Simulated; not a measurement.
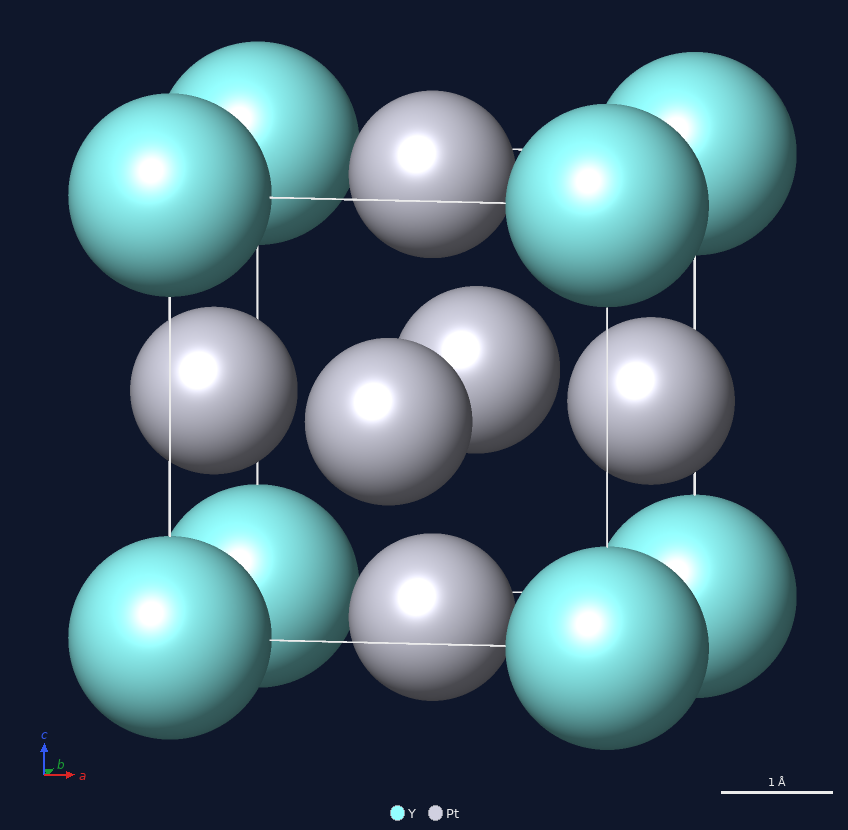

Crystal structure, spheres-only style, seen slightly off an axis. Atoms at the boundary of the conventional unit cell (the box) are drawn once for each face, edge or corner they touch.

Cell constants: a = 4.03 Å, b = 4.03 Å, c = 4.03 Å, α = 90.00°, β = 90.00°, γ = 90.00°.

**Find the formula by counting the atoms in the cell.**

YPt3. The cell holds 1 Y, 3 Pt, counting shared atoms by their share.

**Which space group does it belong to?**

Pm-3m (No. 221), with Y on 1a and Pt on 3c.

**Which textbook structure type do you recognise?**

Cu₃Au (L1₂) type.

Its origin is a structure as deposited in the Crystallography Open Database. The cell was then strained or its atoms displaced on purpose. A calculation with the program used it as input.

At this level of theory the cell isn't at rest (compressed, at 13 GPa), so its distances can differ from those at equilibrium, the more so the softer the solid.

Timing: the PBE single point behind this (4 atoms in its input) took 16 s (wall time) on one thread (processor not recorded). Launch command: `dft run input.yaml --threads 1 --pin off --max-ram 1331MiB --backend cpu --events-out ev --progress --plain --runs-dir out`. The program was a development build.
